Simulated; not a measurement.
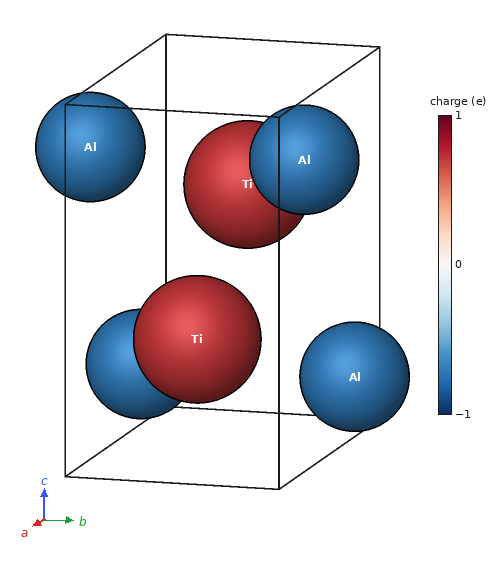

Drawn in the spheres-only manner and seen slightly off an axis. The wireframe shows the simulation cell. The atoms of this TiAl cell are coloured by their Bader charge.

Calculation details: unnamed code, DFT r2SCAN, scalar-relativistic, plane waves, PAW; 500 eV cutoff, a 10×16×10 grid in reciprocal space, Gaussian smearing of 0.1 eV, no spin polarisation.

**Who donates electrons here and who accepts them?**

Most positive: Ti; most negative: Al. Charges: about Ti +0.7 e; Al -0.7 e.

Starting structure: a measured structure from the Crystallography Open Database. Earlier steps of the study may have refined or changed the cell and positions. It was the input of a calculation with the program.

Timing: the r2SCAN single point behind this (4 atoms in its input) took 2.2 min of wall time on one thread of Intel Xeon at 2.7 GHz, with a peak memory of 1.1 GiB. The host was shared, and the program was a development build.
